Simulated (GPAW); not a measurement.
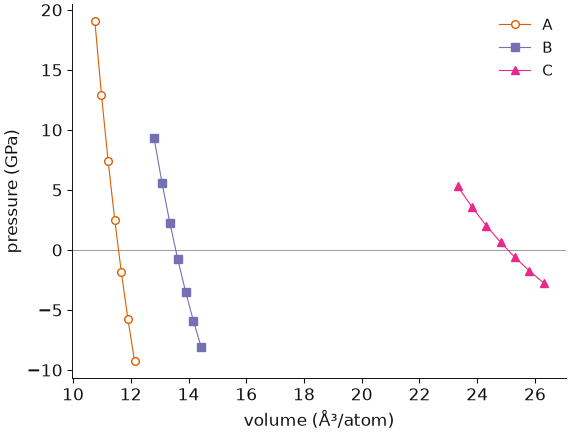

The plot gives the computed pressure against volume, with one curve for each compound, for BAs, CdS and GaN (all in space group F-43m (No. 216)). The labels are replaced by letters.

Computed with GPAW 26.7.0: PAW DFT in plane waves, on a grid or in atomic orbitals, no spin polarisation; energies at scaled volumes of the given cell, shape and fractions fixed, counted from the fit's minimum, third-order Birch-Murnaghan fit. Level: r2SCAN with D4.

| setting | value |
| --- | --- |
| occupations | Fermi–Dirac |
| smearing width | 0.05 eV |
| potentials | GPAW PAW data sets (gpaw data 1.2.1) |

Question: Which letter stands for which compound?

Answer: A: GaN; B: BAs; C: CdS.

Note: the fit and the printed pressures may not fully agree, or the minimum may lie near the end of the range.

Timing: 3 timed runs behind this (r2SCAN+D4 equation of state; inputs of 2 atoms) took 3.4 to 3.9 min of wall time each, on one thread of various Arm Neoverse and Intel Xeon processors. The hosts were shared with other jobs.
